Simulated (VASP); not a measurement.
## LaF3: geometry relaxation (part 3 of 4)

Continued. System: LaF3 (P6₃/mmc, 8 atoms in the cell). Method: Kohn-Sham DFT of a periodic cell, LDA, VASP PAW LDA potentials, recommended, no spin polarisation (VASP 6.6.1); cutoff 600 eV, 6×6×4 k-mesh, Gaussian smearing of 0.02 eV. The structure derives from a Materials Project entry.

Geometry of the input (Å; fractional positions):
```
4.1499  0.0000  0.0000
-2.0749  3.5939  0.0000
0.0000  0.0000  7.3265
La 0.6667  0.3333  0.7500
La 0.3333  0.6667  0.2500
F  0.3333  0.6667  0.9200
F  0.6667  0.3333  0.4200
F  0.0000  0.0000  0.2500
F  0.0000  0.0000  0.7500
F  0.3333  0.6667  0.5800
F  0.6667  0.3333  0.0800
```

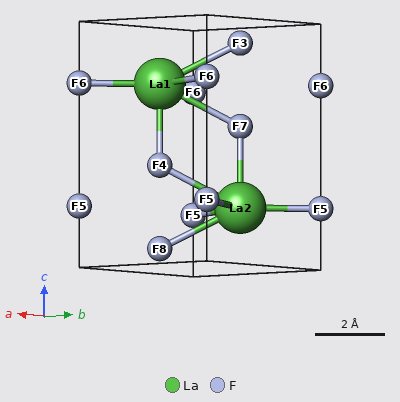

**Figure 1.** The geometry at step 3 of the log (ball-and-stick view of the cell of the calculation, seen at an oblique angle; atoms are numbered from 1 in the order of the input).

Parts of OUTCAR, continued
```
 -----------------------------------------------------------------------------------
      2.03541      1.17514      5.40235        -0.000000      0.000000      0.000000
     -0.00000      2.35028      1.80078         0.000000      0.000000      0.000000
     -0.00000      2.35028      6.61940         0.000000      0.000000     -0.001935
      2.03541      1.17514      3.01783         0.000000     -0.000000     -0.001935
      0.00000     -0.00000      1.80078        -0.000000     -0.000000      0.000000
      0.00000     -0.00000      5.40235        -0.000000     -0.000000      0.000000
     -0.00000      2.35028      4.18530         0.000000      0.000000      0.001935
      2.03541      1.17514      0.58373        -0.000000     -0.000000      0.001935
 -----------------------------------------------------------------------------------
    total drift:                               -0.000024      0.000014     -0.000000

  FREE ENERGIE OF THE ION-ELECTRON SYSTEM (eV)
  ---------------------------------------------------
  free  energy   TOTEN  =       -59.0447959770 eV

  energy  without entropy=      -59.0447959770  energy(sigma->0) =      -59.04479598

--------------------------------------- Ionic step        7  -------------------------------------------

 number of electron      63.9999975 magnetization

------------------------ aborting loop because EDIFF is reached ----------------------------------------

  FORCE on cell =-STRESS in cart. coord.  units (eV):
  Direction    XX          YY          ZZ          XY          YZ          ZX
  --------------------------------------------------------------------------------------
  -------------------------------------------------------------------------------------
  Total        0.0296270      0.0296270     -0.0457809     -0.0000000     -0.0000000     -0.0000000
  in kB        0.4591736      0.4591736     -0.7095358     -0.0000000     -0.0000000     -0.0000000
  external PRESSURE =       0.0696038 kB  Pullay stress =       0.0000000 kB

 VOLUME and BASIS-vectors are now :
 -----------------------------------------------------------------------------
  energy-cutoff  :      600.00
  volume of cell :      103.38
      direct lattice vectors                 reciprocal lattice vectors
     4.070876428  0.000000000 -0.000000000     0.245647348  0.141824563  0.000000000
    -2.035438219  3.525482403 -0.000000000    -0.000000000  0.283649125  0.000000000
    -0.000000000 -0.000000000  7.203014067    -0.000000000  0.000000000  0.138830771

 POSITION                                       TOTAL-FORCE (eV/Angst)
 -----------------------------------------------------------------------------------
      2.03544      1.17516      5.40226        -0.000000     -0.000000      0.000000
     -0.00000      2.35032      1.80075         0.000000     -0.000000      0.000000
     -0.00000      2.35032      6.61946         0.000000     -0.000000     -0.003116
      2.03544      1.17516      3.01795        -0.000000      0.000000     -0.003116
      0.00000     -0.00000      1.80075         0.000000      0.000000      0.000000
      0.00000     -0.00000      5.40226        -0.000000      0.000000      0.000000
     -0.00000      2.35032      4.18507        -0.000000     -0.000000      0.003116
      2.03544      1.17516      0.58356        -0.000000      0.000000      0.003116
 -----------------------------------------------------------------------------------
    total drift:                               -0.000024      0.000014     -0.000000

  FREE ENERGIE OF THE ION-ELECTRON SYSTEM (eV)
  ---------------------------------------------------
  free  energy   TOTEN  =       -59.0447958299 eV

  energy  without entropy=      -59.0447958299  energy(sigma->0) =      -59.04479583

--------------------------------------- Ionic step        8  -------------------------------------------

 number of electron      63.9999975 magnetization

 Free energy of the ion-electron system (eV)
  ---------------------------------------------------
  ext. energy  EPLUGINS =         0.00000000
  ---------------------------------------------------
  free energy    TOTEN  =       -59.04481052 eV

  energy without entropy =      -59.04481052  energy(sigma->0) =      -59.04481052

 E-fermi :   3.1780     XC(G=0): -11.2421     alpha+bet :-14.6454

 val. band max:        3.0246233656   @ k =   0.0000   0.0000   0.0000
 cond. band min:       9.1744356416   @ k =   0.3333   0.3333   0.0000
 fundamental gap:      6.1498122760
 Fermi energy:         3.1780479685

 k-point     1 :       0.0000    0.0000    0.0000
  band No.  band energies     occupation
      1     -25.5720      2.00000
      2     -25.4349      2.00000
      3     -17.4222      2.00000
      4     -17.3534      2.00000
      5     -17.2329      2.00000
      6     -16.8580      2.00000
      7     -16.4463      2.00000
      8     -16.2222      2.00000
      9      -9.1502      2.00000
     10      -9.1502      2.00000
     11      -9.1429      2.00000
     12      -9.0450      2.00000
     13      -9.0450      2.00000
     14      -8.3615      2.00000
     15      -0.8112      2.00000
     16      -0.8112      2.00000
     17      -0.5819      2.00000
     18      -0.5819      2.00000
     19      -0.4625      2.00000
     20       0.5363      2.00000
     21       0.6490      2.00000
     22       0.6490      2.00000
     23       0.7754      2.00000
     24       1.2371      2.00000
     25       1.9848      2.00000
     26       1.9848      2.00000
     27       2.0703      2.00000
     28       2.0703      2.00000
     29       2.2018      2.00000
     30       2.5007      2.00000
     31       2.5007      2.00000
     32       3.0246      2.00000
     33       9.2634      0.00000
     34       9.2634      0.00000
     35       9.3037      0.00000
     36       9.3037      0.00000
     37       9.3049      0.00000
     38       9.3049      0.00000

 k-point     2 :       0.1667    0.0000    0.0000
  band No.  band energies     occupation
      1     -25.5204      2.00000
      2     -25.3980      2.00000
      3     -17.5542      2.00000
      4     -17.4987      2.00000
      5     -17.1662      2.00000
      6     -16.8755      2.00000
      7     -16.5203      2.00000
      8     -16.2723      2.00000
      9      -9.2430      2.00000
     10      -9.1271      2.00000
     11      -9.1125      2.00000
     12      -9.0018      2.00000
     13      -8.8905      2.00000
     14      -8.4332      2.00000
     15      -0.8935      2.00000
     16      -0.5114      2.00000
     17      -0.4294      2.00000
     18      -0.2695      2.00000
     19       0.2749      2.00000
     20       0.4087      2.00000
     21       0.4346      2.00000
     22       0.5414      2.00000
     23       0.8964      2.00000
     24       1.1825      2.00000
     25       1.8276      2.00000
     26       1.9255      2.00000
     27       2.0202      2.00000
     28       2.0570      2.00000
     29       2.1458      2.00000
     30       2.3681      2.00000
     31       2.4837      2.00000
     32       2.9615      2.00000
     33       9.2429      0.00000
     34       9.2733      0.00000
     35       9.2767      0.00000
     36       9.2812      0.00000
     37       9.3234      0.00000
     38       9.3256      0.00000

 k-point     3 :       0.3333   -0.0000    0.0000
  band No.  band energies     occupation
      1     -25.4084      2.00000
      2     -25.3270      2.00000
      3     -17.8035      2.00000
      4     -17.7774      2.00000
      5     -16.9965      2.00000
      6     -16.9029      2.00000
      7     -16.6972      2.00000
      8     -16.4092      2.00000
      9      -9.4119      2.00000
     10      -9.2468      2.00000
     11      -9.0645      2.00000
     12      -8.6612      2.00000
     13      -8.6038      2.00000
     14      -8.5817      2.00000
     15      -0.7125      2.00000
     16      -0.1850      2.00000
     17      -0.1047      2.00000
     18       0.2060      2.00000
     19       0.3576      2.00000
     20       0.4559      2.00000
     21       0.5746      2.00000
     22       0.8871      2.00000
     23       0.9116      2.00000
     24       1.3404      2.00000
     25       1.5577      2.00000
     26       1.5588      2.00000
     27       1.7683      2.00000
     28       2.1676      2.00000
     29       2.1693      2.00000
     30       2.3191      2.00000
     31       2.5026      2.00000
     32       2.8075      2.00000
     33       9.2223      0.00000
     34       9.2519      0.00000
     35       9.2657      0.00000
     36       9.2864      0.00000
     37       9.3030      0.00000
     38       9.3153      0.00000

 k-point     4 :       0.5000    0.0000    0.0000
  band No.  band energies     occupation
      1     -25.3429      2.00000
      2     -25.2976      2.00000
      3     -17.9212      2.00000
      4     -17.9159      2.00000
      5     -16.8784      2.00000
      6     -16.8632      2.00000
      7     -16.8289      2.00000
      8     -16.5264      2.00000
      9      -9.4903      2.00000
     10      -9.3123      2.00000
     11      -8.9944      2.00000
     12      -8.7258      2.00000
     13      -8.4605      2.00000
     14      -8.4340      2.00000
     15      -0.3799      2.00000
     16      -0.3509      2.00000
     17      -0.3272      2.00000
     18       0.2766      2.00000
     19       0.5930      2.00000
     20       0.6573      2.00000
     21       0.7857      2.00000
     22       0.9217      2.00000
     23       0.9436      2.00000
     24       1.0344      2.00000
     25       1.4883      2.00000
     26       1.9170      2.00000
     27       1.9984      2.00000
     28       2.1035      2.00000
     29       2.2142      2.00000
     30       2.2606      2.00000
     31       2.4105      2.00000
     32       2.7035      2.00000
     33       9.2383      0.00000
     34       9.2400      0.00000
     35       9.2419      0.00000
     36       9.2551      0.00000
     37       9.3048      0.00000
     38       9.3085      0.00000

 k-point     5 :       0.1667    0.1667    0.0000
  band No.  band energies     occupation
      1     -25.4381      2.00000
      2     -25.3440      2.00000
      3     -17.7291      2.00000
      4     -17.7007      2.00000
      5     -17.0460      2.00000
      6     -16.9162      2.00000
      7     -16.6600      2.00000
      8     -16.3678      2.00000
      9      -9.2907      2.00000
     10      -9.2430      2.00000
     11      -9.0855      2.00000
     12      -8.7320      2.00000
     13      -8.7138      2.00000
     14      -8.5556      2.00000
     15      -0.8232      2.00000
     16      -0.2538      2.00000
     17      -0.1930      2.00000
     18      -0.0030      2.00000
     19       0.3457      2.00000
     20       0.4778      2.00000
     21       0.8346      2.00000
     22       0.8981      2.00000
     23       1.0168      2.00000
     24       1.0595      2.00000
     25       1.2962      2.00000
     26       1.5768      2.00000
     27       2.0276      2.00000
     28       2.0701      2.00000
     29       2.2593      2.00000
     30       2.3702      2.00000
     31       2.4715      2.00000
     32       2.8483      2.00000
     33       9.2126      0.00000
     34       9.2651      0.00000
     35       9.2787      0.00000
     36       9.2806      0.00000
     37       9.3030      0.00000
     38       9.3146      0.00000

 [... the levels of 15 k-points are left out ...]

 k-point    21 :       0.3333    0.3333    0.5000
  band No.  band energies     occupation
      1     -25.2964      2.00000
      2     -25.2964      2.00000
      3     -17.8999      2.00000
      4     -17.8999      2.00000
      5     -17.1486      2.00000
      6     -17.1486      2.00000
      7     -16.5048      2.00000
      8     -16.5048      2.00000
      9      -9.4988      2.00000
     10      -9.4988      2.00000
     11      -8.7174      2.00000
     12      -8.7174      2.00000
     13      -8.4486      2.00000
     14      -8.4486      2.00000
     15      -0.3661      2.00000
     16      -0.3661      2.00000
     17      -0.3265      2.00000
     18      -0.3265      2.00000
     19       0.9851      2.00000
     20       0.9851      2.00000
     21       1.1610      2.00000
     22       1.1610      2.00000
     23       1.4223      2.00000
     24       1.4223      2.00000
     25       1.5172      2.00000
     26       1.5172      2.00000
     27       1.7905      2.00000
     28       1.7905      2.00000
     29       2.1272      2.00000
     30       2.1272      2.00000
     31       2.4420      2.00000
     32       2.4420      2.00000
     33       9.1788      0.00000
     34       9.1788      0.00000
     35       9.2628      0.00000
     36       9.2628      0.00000
     37       9.3112      0.00000
     38       9.3112      0.00000

------------------------ aborting loop because EDIFF is reached ----------------------------------------

  FORCE on cell =-STRESS in cart. coord.  units (eV):
  Direction    XX          YY          ZZ          XY          YZ          ZX
  --------------------------------------------------------------------------------------
  -------------------------------------------------------------------------------------
  Total       -0.0033703     -0.0033703     -0.0117831      0.0000000      0.0000000      0.0000000
  in kB       -0.0522302     -0.0522302     -0.1826048      0.0000000      0.0000000      0.0000000
  external PRESSURE =      -0.0956884 kB  Pullay stress =       0.0000000 kB

 VOLUME and BASIS-vectors are now :
 -----------------------------------------------------------------------------
  energy-cutoff  :      600.00
  volume of cell :      103.38
      direct lattice vectors                 reciprocal lattice vectors
     4.071650420  0.000000000 -0.000000000     0.245600653  0.141797603 -0.000000000
    -2.035825215  3.526152700  0.000000000    -0.000000000  0.283595206  0.000000000
     0.000000000 -0.000000000  7.200884438     0.000000000  0.000000000  0.138871830

 POSITION                                       TOTAL-FORCE (eV/Angst)
 -----------------------------------------------------------------------------------
      2.03583      1.17538      5.40066        -0.000000     -0.000000      0.000000
     -0.00000      2.35077      1.80022         0.000000      0.000000      0.000000
     -0.00000      2.35077      6.61730         0.000000      0.000000     -0.001245
      2.03583      1.17538      3.01686         0.000000     -0.000000     -0.001245
      0.00000     -0.00000      1.80022         0.000000     -0.000000      0.000000
      0.00000     -0.00000      5.40066         0.000000     -0.000000      0.000000
     -0.00000      2.35077      4.18403        -0.000000      0.000000      0.001245
      2.03583      1.17538      0.58358        -0.000000      0.000000      0.001245
 -----------------------------------------------------------------------------------
    total drift:                               -0.000024      0.000014     -0.000000

  FREE ENERGIE OF THE ION-ELECTRON SYSTEM (eV)
  ---------------------------------------------------
  free  energy   TOTEN  =       -59.0448105239 eV

  energy  without entropy=      -59.0448105239  energy(sigma->0) =      -59.04481052

 reached required accuracy - stopping structural energy minimisation
```

CONTCAR
```
LaF3
   1.00000000000000
     4.0716504201699744    0.0000000001086681   -0.0000000000000000
    -2.0358252148966502    3.5261526997207997    0.0000000000000000
     0.0000000000000000   -0.0000000000000000    7.2008844377339862
  La              F
     2     6
Direct
     0.6666666699999979    0.3333333300000021    0.7500000000000000
     0.3333333300000021    0.6666666699999979    0.2500000000000000
     0.3333333300000021    0.6666666699999979    0.9189566038691992
     0.6666666699999979    0.3333333300000021    0.4189566038691993
     0.0000000000000000    0.0000000000000000    0.2500000000000000
     0.0000000000000000    0.0000000000000000    0.7500000000000000
     0.3333333300000021    0.6666666699999979    0.5810433961308008
     0.6666666699999979    0.3333333300000021    0.0810433961308007

  0.00000000E+00  0.00000000E+00  0.00000000E+00
  0.00000000E+00  0.00000000E+00  0.00000000E+00
  0.00000000E+00  0.00000000E+00  0.00000000E+00
  0.00000000E+00  0.00000000E+00  0.00000000E+00
  0.00000000E+00  0.00000000E+00  0.00000000E+00
  0.00000000E+00  0.00000000E+00  0.00000000E+00
  0.00000000E+00  0.00000000E+00  0.00000000E+00
  0.00000000E+00  0.00000000E+00  0.00000000E+00
```

Trajectory as extended XYZ (Å, eV, eV/Å), 8 frames, from step=0 to step=7
```
8
Lattice="4.1499 0.0000 0.0000 -2.0749 3.5939 0.0000 0.0000 0.0000 7.3265" Properties=species:S:1:pos:R:3:forces:R:3 step=0 energy=-58.91459
La    2.0749    1.1980    5.4949    0.0000   0.0000   0.0000
La    0.0000    2.3959    1.8316    0.0000   0.0000   0.0000
F     0.0000    2.3959    6.7406    0.0000   0.0000   0.0146
F     2.0749    1.1980    3.0773    0.0000   0.0000   0.0146
F     0.0000    0.0000    1.8316    0.0000   0.0000   0.0000
F     0.0000    0.0000    5.4949    0.0000   0.0000   0.0000
F     0.0000    2.3959    4.2492    0.0000   0.0000  -0.0146
F     2.0749    1.1980    0.5859    0.0000   0.0000  -0.0146
8
Lattice="4.0339 0.0000 0.0000 -2.0169 3.4935 -0.0000 0.0000 -0.0000 7.1288" Properties=species:S:1:pos:R:3:forces:R:3 step=1 energy=-59.00325
La    2.0169    1.1645    5.3466    0.0000   0.0000   0.0000
La    0.0000    2.3290    1.7822    0.0000   0.0000   0.0000
F     0.0000    2.3290    6.5594    0.0000   0.0000  -0.1635
F     2.0169    1.1645    2.9950    0.0000   0.0000  -0.1635
F     2.0169    3.4935    1.7822    0.0000   0.0000   0.0000
F    -2.0169    3.4935    5.3466    0.0000   0.0000   0.0000
F     0.0000    2.3290    4.1338    0.0000   0.0000   0.1635
F     2.0169    1.1645    0.5694    0.0000   0.0000   0.1635
8
Lattice="4.0741 0.0000 0.0000 -2.0370 3.5283 -0.0000 0.0000 -0.0000 7.1973" Properties=species:S:1:pos:R:3:forces:R:3 step=2 energy=-59.04314
La    2.0370    1.1761    5.3980    0.0000   0.0000   0.0000
La    0.0000    2.3522    1.7993    0.0000   0.0000   0.0000
F     0.0000    2.3522    6.6222    0.0000   0.0000  -0.0974
F     2.0370    1.1761    3.0235    0.0000   0.0000  -0.0974
F     0.0000    0.0000    1.7993    0.0000   0.0000   0.0000
F     0.0000    0.0000    5.3980    0.0000   0.0000   0.0000
F     0.0000    2.3522    4.1738    0.0000   0.0000   0.0974
F     2.0370    1.1761    0.5751    0.0000   0.0000   0.0974
8
Lattice="4.0723 0.0000 -0.0000 -2.0362 3.5267 -0.0000 -0.0000 -0.0000 7.2004" Properties=species:S:1:pos:R:3:forces:R:3 step=3 energy=-59.04445
La    2.0362    1.1756    5.4003    0.0000   0.0000   0.0000
La    0.0000    2.3512    1.8001    0.0000   0.0000   0.0000
F     0.0000    2.3512    6.6207    0.0000   0.0000  -0.0466
F     2.0362    1.1756    3.0205    0.0000   0.0000  -0.0466
F     0.0000    0.0000    1.8001    0.0000   0.0000   0.0000
F    -2.0362    3.5267    5.4003    0.0000   0.0000   0.0000
F     0.0000    2.3512    4.1800    0.0000   0.0000   0.0466
F     2.0362    1.1756    0.5798    0.0000   0.0000   0.0466
8
Lattice="4.0707 0.0000 -0.0000 -2.0353 3.5253 -0.0000 -0.0000 -0.0000 7.2034" Properties=species:S:1:pos:R:3:forces:R:3 step=4 energy=-59.04479
La    2.0353    1.1751    5.4026    0.0000   0.0000   0.0000
La    0.0000    2.3502    1.8009    0.0000   0.0000   0.0000
F     0.0000    2.3502    6.6193    0.0000   0.0000   0.0020
F     2.0353    1.1751    3.0176    0.0000   0.0000   0.0020
F     0.0000    0.0000    1.8009    0.0000   0.0000   0.0000
F     0.0000    0.0000    5.4026    0.0000   0.0000   0.0000
F     0.0000    2.3502    4.1858    0.0000   0.0000  -0.0020
F     2.0353    1.1751    0.5841    0.0000   0.0000  -0.0020
8
Lattice="4.0708 0.0000 -0.0000 -2.0354 3.5254 -0.0000 -0.0000 -0.0000 7.2031" Properties=species:S:1:pos:R:3:forces:R:3 step=5 energy=-59.04480
La    2.0354    1.1751    5.4023    0.0000   0.0000   0.0000
La    0.0000    2.3503    1.8008    0.0000   0.0000   0.0000
F     0.0000    2.3503    6.6194    0.0000   0.0000  -0.0019
F     2.0354    1.1751    3.0178    0.0000   0.0000  -0.0019
F     0.0000    0.0000    1.8008    0.0000   0.0000   0.0000
F     0.0000    0.0000    5.4023    0.0000   0.0000   0.0000
F     0.0000    2.3503    4.1853    0.0000   0.0000   0.0019
F     2.0354    1.1751    0.5837    0.0000   0.0000   0.0019
```

The LDA cell relaxation behind this (8 atoms in its input) took 4.6 min of wall time on one MPI rank of Intel Xeon 6975P-C (Granite Rapids). Command: `mpirun -np 1 vasp_std > vasp.out`. The host was shared with other jobs.
